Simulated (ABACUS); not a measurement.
# Geometry relaxation of La (part 1 of 2)

- system: La (1 atom in the cell)
- method: Kohn-Sham DFT of a periodic cell, PBE, PseudoDojo NC SR 0.4.1 PBE standard, no spin polarisation (ABACUS 3.10.1)

The structure derives from a Materials Project entry. It belongs to a series of runs on one base structure; here: pressure_kbar = 50.

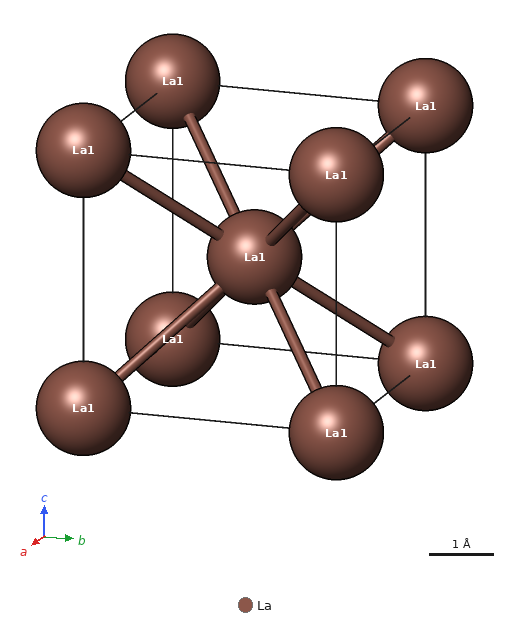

Fig. 1: The structure as given in the input (ball-and-stick view of the cell 2 times as large as that of the calculation, set on its symmetry axes, seen slightly off an axis; atoms are numbered from 1 in the order of the input). An atom can appear more than once, as a periodic image. Near neighbours in the periodic cell (some may lie outside the picture): La has 8 La at 3.68 Å.

**Input file**
```
INPUT_PARAMETERS
suffix              La
calculation         cell-relax
basis_type          pw
pseudo_dir          ./
symmetry            1
dft_functional      pbe
ecutwfc             111
pseudo_rcut         7
nspin               1
nbands              10
ks_solver           dav
smearing_method     fd
smearing_sigma      0.00367493
scf_thr             1e-08
scf_nmax            100
mixing_type         broyden
mixing_beta         0.7
cal_force           1
cal_stress          1
relax_nmax          60
force_thr_ev        0.005
relax_method        cg
out_stru            1
stress_thr          1
press1              50
press2              50
press3              50
kpar                4
```

**File STRU**
```
ATOMIC_SPECIES
La 138.9055 La.upf

LATTICE_CONSTANT
1.8897261246

LATTICE_VECTORS
-2.1238310710 2.1238310710 2.1238310710
2.1238310710 -2.1238310710 2.1238310710
2.1238310710 2.1238310710 -2.1238310710

ATOMIC_POSITIONS
Direct

La
0.0
1
0.0000000000 0.0000000000 0.0000000000 1 1 1
```

**File KPT**
```
K_POINTS
0
Gamma
6 6 6 0 0 0
```

Machine: 4 threads of Intel Xeon (Granite Rapids), 32 GiB of memory available, shared host.

Command:
```bash
OMP_NUM_THREADS=1 mpirun -np 4 abacus > log
```

**The program's output**
```
ABACUS v3.10.1

               Atomic-orbital Based Ab-initio Computation at UStc

 ------------------------------------------------------------------------------------

 READING GENERAL INFORMATION
                           global_out_dir = OUT.La/
                           global_in_card = INPUT
                               pseudo_dir = ./
                              orbital_dir =
                                    DSIZE = 4
                                    GSIZE = 1

 READING UNITCELL INFORMATION
                                    ntype = 1
                  lattice constant (Bohr) = 1.88973
              lattice constant (Angstrom) = 1

 READING ATOM TYPE 1
                               atom label = La
                      L=0, number of zeta = 1
                      L=1, number of zeta = 1
                      L=2, number of zeta = 1
             number of atom for this type = 1

                        TOTAL ATOM NUMBER = 1
DIRECT COORDINATES
    atom                   x                   y                   z     mag                  vx                  vy                  vz
taud_La1            0.0000000000        0.0000000000        0.0000000000  0.0000        0.0000000000        0.0000000000        0.0000000000

                          Volume (Bohr^3) = 258.593
                             Volume (A^3) = 38.3195

 Lattice vectors: (Cartesian coordinate: in unit of a_0)
             -2.12383            +2.12383            +2.12383
             +2.12383            -2.12383            +2.12383
             +2.12383            +2.12383            -2.12383
 Reciprocal vectors: (Cartesian coordinate: in unit of 2 pi/a_0)
                   +0           +0.235424           +0.235424
            +0.235424                  +0           +0.235424
            +0.235424           +0.235424                  +0
 The esolver type has been set to : ksdft_pw

                PAO radial cut off (Bohr) = 7

 Read in pseudopotential file is La.upf
                     pseudopotential type = NC
          exchange-correlation functional = PBE
                 nonlocal core correction = 1
                        valence electrons = 11
                                     lmax = 3
                           number of zeta = 4
                     number of projectors = 8
                           L of projector = 0
                           L of projector = 0
                           L of projector = 1
                           L of projector = 1
                           L of projector = 2
                           L of projector = 2
                           L of projector = 3
                           L of projector = 3
     initial pseudo atomic orbital number = 10

 SETUP THE ELECTRONS NUMBER
            electron number of element La = 11
      total electron number of element La = 11
            AUTOSET number of electrons:  = 11
                           occupied bands = 6
                                   NBANDS = 10
                                   NLOCAL = 9

%%%%%%%%%%%%%%%%%%%%%%%%%%%%%%%%%%%%%%%%%%%%%%%%%%%%%%%%%%%%%%%%%%%%%%%%%%%%%%%%%%%%%%%%%%%%%%%%%%%%%%%%%%
 Warning: the number of valence electrons in pseudopotential > 3 for La: [Xe] 5d1 6s2
 Pseudopotentials with additional electrons can yield (more) accurate outcomes, but may be less efficient.
 If you're confident that your chosen pseudopotential is appropriate, you can safely ignore this warning.
%%%%%%%%%%%%%%%%%%%%%%%%%%%%%%%%%%%%%%%%%%%%%%%%%%%%%%%%%%%%%%%%%%%%%%%%%%%%%%%%%%%%%%%%%%%%%%%%%%%%%%%%%%

 SETUP THE PLANE WAVE BASIS
 energy cutoff for charge/potential (unit:Ry) = 444
            fft grid for charge/potential = [ 48, 48, 48 ]
                        fft grid division = [ 1, 1, 1 ]
        big fft grid for charge/potential = [ 48, 48, 48 ]
                                     nbxx = 110592
                                     nrxx = 110592

 SETUP PLANE WAVES FOR CHARGE/POTENTIAL
                    number of plane waves = 40827
                         number of sticks = 1605

 PARALLEL PW FOR CHARGE/POTENTIAL
     PROC   COLUMNS(POT)             PW
        1           1605          40827
 --------------- sum -------------------
        1           1605          40827
                            number of |g| = 335
                                  max |g| = 40.1272
                                  min |g| = 0

----------- Double Check Mixing Parameters Begin ------------
mixing_type: broyden
mixing_beta: 0.7
mixing_gg0: 1
mixing_gg0_min: 0.1
mixing_ndim: 8
----------- Double Check Mixing Parameters End ------------

 LATTICE VECTORS: (CARTESIAN COORDINATE: IN UNIT OF A0)
             -2.12383            +2.12383            +2.12383
             +2.12383            -2.12383            +2.12383
             +2.12383            +2.12383            -2.12383
                       right hand lattice = 1
                                   NORM_A = 3.67858
                                   NORM_B = 3.67858
                                   NORM_C = 3.67858
                           ALPHA (DEGREE) = 109.471
                           BETA  (DEGREE) = 109.471
                           GAMMA (DEGREE) = 109.471

 The lattice vectors have been changed (STRU_SIMPLE.cif)

(for optimal symmetric configuration:)
                             BRAVAIS TYPE = 2
                     BRAVAIS LATTICE NAME = 02. Cubic I (body-centered)
                                    ibrav = 2
                                    IBRAV = 2
                                  BRAVAIS = BODY CENTERED CUBIC
                       LATTICE CONSTANT A = 4.24766
Original cell was already a primitive cell.
                        ROTATION MATRICES = 48
              PURE POINT GROUP OPERATIONS = 48
                   SPACE GROUP OPERATIONS = 48
                              POINT GROUP = O_h
               POINT GROUP IN SPACE GROUP = O_h

 SETUP K-POINTS
                                    nspin = 1
                   Input type of k points = Monkhorst-Pack(Gamma)
                                   nkstot = 216
                       right hand lattice = 1
(for reciprocal lattice: )
                             BRAVAIS TYPE = 3
                     BRAVAIS LATTICE NAME = 03. Cubic F (face-centered)
                                    ibrav = 3
                       right hand lattice = 1
(for k-lattice: )
                             BRAVAIS TYPE = 3
                     BRAVAIS LATTICE NAME = 03. Cubic F (face-centered)
                                    ibrav = 3
                       right hand lattice = 1
                        ROTATION MATRICES = 48
                               nkstot_ibz = 16
K-POINTS REDUCTION ACCORDING TO SYMMETRY
     IBZ    DIRECT_X    DIRECT_Y    DIRECT_Z  WEIGHT  ibz2bz
       1  0.00000000  0.00000000  0.00000000  0.0046       0
       2 -0.16666667  0.16666667  0.00000000  0.0556       1
       3 -0.33333333  0.33333333  0.00000000  0.0556       2
       4  0.50000000  0.50000000  0.00000000  0.0278       3
       5 -0.33333333  0.16666667  0.16666667  0.1111       7
       6  0.50000000  0.33333333  0.16666667  0.2222       8
       7  0.33333333  0.33333333  0.33333333  0.0370      14
       8  0.50000000  0.16666667  0.16666667  0.0370      43
       9  0.33333333  0.33333333  0.16666667  0.0556      44
      10 -0.16666667  0.16666667  0.16666667  0.0278      47
      11 -0.33333333  0.16666667  0.33333333  0.1111      52
      12  0.50000000  0.50000000  0.16666667  0.0556      57
      13  0.50000000  0.33333333  0.33333333  0.1111      58
      14 -0.33333333  0.33333333  0.33333333  0.0278      88
      15  0.50000000  0.50000000  0.33333333  0.0556      93
      16  0.50000000  0.50000000  0.50000000  0.0046     129

                               nkstot now = 16
[... K-POINTS DIRECT COORDINATES: 16 rows ...]

           k-point number in this process = 4
       minimum distributed K point number = 4
[... stars of the k points ...]

[... K-POINTS CARTESIAN COORDINATES: 4 rows ...]

[... K-POINTS DIRECT COORDINATES: 4 rows ...]

 SETUP PLANE WAVES FOR WAVE FUNCTIONS
     energy cutoff for wavefunc (unit:Ry) = 111
              fft grid for wave functions = [ 48, 48, 48 ]
                    number of plane waves = 6603
                         number of sticks = 475

 PARALLEL PW FOR WAVE FUNCTIONS
     PROC   COLUMNS(POT)             PW
        1            475           6603
 --------------- sum -------------------
        1            475           6603

 SETUP NONLOCAL PSEUDOPOTENTIALS IN PLANE WAVE BASIS
 La non-local projectors:
 projector 1 L=0
 projector 2 L=0
 projector 3 L=1
 projector 4 L=1
 projector 5 L=2
 projector 6 L=2
 projector 7 L=3
 projector 8 L=3
      TOTAL NUMBER OF NONLOCAL PROJECTORS = 32

 Init Non-Local PseudoPotential table :
 Init Non-Local-Pseudopotential done.

                                     npwx = 5119

 Make real space PAO into reciprocal space.
       max mesh points in Pseudopotential = 701
     dq(describe PAO in reciprocal space) = 0.01
                                    max q = 2115

 number of pseudo atomic orbitals for La is 4
WARNING: norm of atomic wavefunction # 2 of atomic type La is 0.999998, renormalized
WARNING: norm of atomic wavefunction # 3 of atomic type La is 0.993156, renormalized
WARNING: norm of atomic wavefunction # 4 of atomic type La is 0.96725, renormalized

 -------------------------------------------
 STEP OF RELAXATION : 1
 -------------------------------------------
                                 init_chg = atomic

 PW ALGORITHM --------------- ION=   1  ELEC=   1--------------------------------
 Notice: Threshold on eigenvalues was too large.
 hsover_error=0.11 > DRHO=0.00823483
 Origin diag ethr = 0.01
 New diag ethr = 7.48621e-05

 Density error is 0.0065261102148
                          Error Threshold = 7.48620692369e-05
----------------------------------------------------------
     Energy           Rydberg                 eV
----------------------------------------------------------
 E_KohnSham     -70.2017662470       -955.1440306231
 E_Harris       -70.5038631541       -959.2542699074
 E_Fermi        0.8010738102         10.8991683366
----------------------------------------------------------

 PW ALGORITHM --------------- ION=   1  ELEC=   2--------------------------------

 Density error is 8.03463173979e-05
                          Error Threshold = 5.932827468e-05
----------------------------------------------------------
     Energy           Rydberg                 eV
----------------------------------------------------------
 E_KohnSham     -70.2030656185       -955.1617094799
 E_Harris       -70.2095834237       -955.2503887684
 E_Fermi        0.7935483482         10.7967791742
----------------------------------------------------------

 PW ALGORITHM --------------- ION=   1  ELEC=   3--------------------------------

 Density error is 2.50585480011e-05
                          Error Threshold = 7.30421067254e-07
----------------------------------------------------------
     Energy           Rydberg                 eV
----------------------------------------------------------
 E_KohnSham     -70.2032523522       -955.1642501225
 E_Harris       -70.1972138002       -955.0820914073
 E_Fermi        0.7933994943         10.7947539126
----------------------------------------------------------

 PW ALGORITHM --------------- ION=   1  ELEC=   4--------------------------------

 Density error is 9.74133373851e-06
                          Error Threshold = 2.27804981828e-07
----------------------------------------------------------
     Energy           Rydberg                 eV
----------------------------------------------------------
 E_KohnSham     -70.2032559662       -955.1642992929
 E_Harris       -70.2128418767       -955.2947222958
 E_Fermi        0.7938124566         10.8003725530
```
